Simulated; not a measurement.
## Electronic structure of TiSi in real space

Input file:

```
crystal:
  lattice:
    - [1.8026697261, -2.0662876276, 0.0619886288]
    - [1.8026697261, 2.0662876276, -0.0619886288]
    - [0.0, -0.1137811345, 3.7927044821]
  atoms:
    - { symbol: Ti, position: [0.5, 0.5, 0.0] }
    - { symbol: Si, position: [0.0, 0.0, 0.5] }
basis:
  ecutwfc: 420
kpoints:
  mp_grid: { grid: [22, 22, 16] }
hamiltonian:
  xc: pbesol
scf:
  occupations: { method: gaussian, width: 0.15 }
output:
  forces: true
  stress: true
  eigenvalues: true
  write_density: true
  write_potential: true
  elf: true
  volumetric_format: npy
```

Run with:

```sh
dft run input.yaml --threads 1 --pin off --max-ram 2560MiB --backend cpu --events-out ev --progress --plain --runs-dir out
```

Below, planes, directions and counts refer to the conventional cell (a = 4.13 Å, b = 3.61 Å, c = 3.79 Å, α = 90.00°, β = 93.44°, γ = 90.00°).

Space group C2/m; a structure from a database of computed crystals, not necessarily the ambient phase; changed on purpose from its base cell (strain -0.0600 x Voigt [0, 0, 0, 1, 0, 0], atoms carried along); computed without spin polarisation.

These are results of DFT PBEsol, scalar-relativistic, plane waves, PAW, not measurements.

In a PAW calculation such maps are meaningful between the atoms, not at the nuclei.

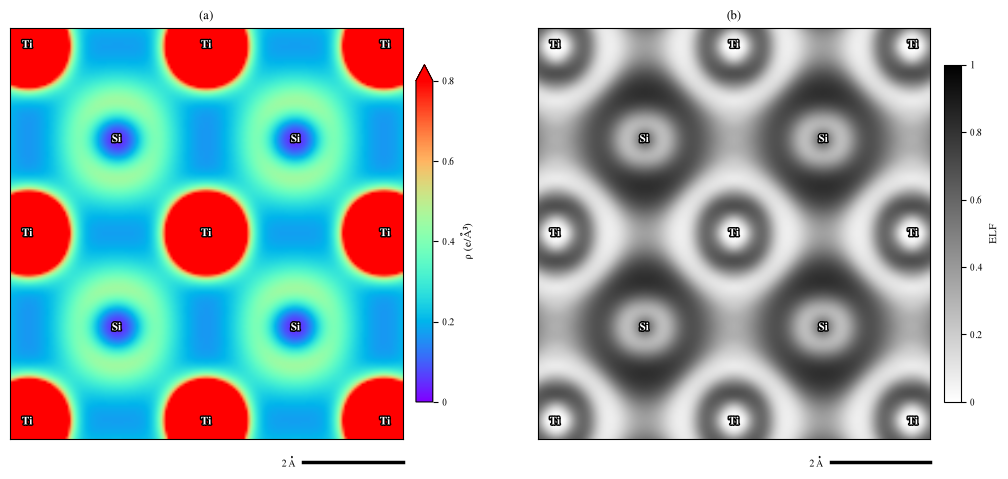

Figure 1. (a) valence electron density; (b) ELF on the (100) plane of the conventional cell.

Question: What do the fields say about this system?

Answer:
- The plane passes through Ti and Si nuclei.
- Ti–Si (2.62 Å): ρ at the midpoint is about 0.29 e/Å³; the ELF peaks at about 0.75 in the valence shell of Si, 0.9 Å from its nucleus, and is about 0.35 at the midpoint.
- Between the atoms the lowest density in this plane is 0.16 e/Å³.
- The features right at Ti lie inside the PAW spheres, where the map follows smoothed inner orbitals and isn't to be read closely.

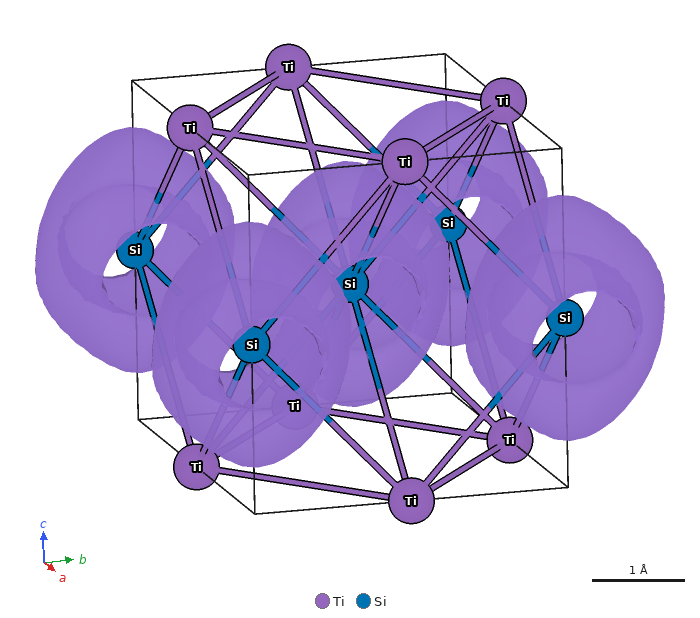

Figure 2. Isosurface of the ELF at 0.65 (purple), seen slightly off an axis. Only the valence region is drawn (cores and ρ < 0.01 e/Å³ removed). Sticks mark near contacts.

Question: Where are the electrons localised?

Answer: At this value the surface marks out two regions wrapped around Si (the valence shell of each), counted in one cell of 4 atoms. Any copies at cell faces, edges or corners count once. Profiles from the grid: Ti–Ti (2.74 Å): the ELF is about 0.30 at the midpoint.

Question: Does the calculation give a band gap?

Answer: It has no gap at the Fermi level at this level of theory.

Cost: the PBEsol single point behind this (2 atoms in its input) took 68 s (wall time) on one thread of AMD EPYC 7R43 (Zen 3), with a peak memory of 0.94 GiB. The host was shared with other jobs. The program was a development build.
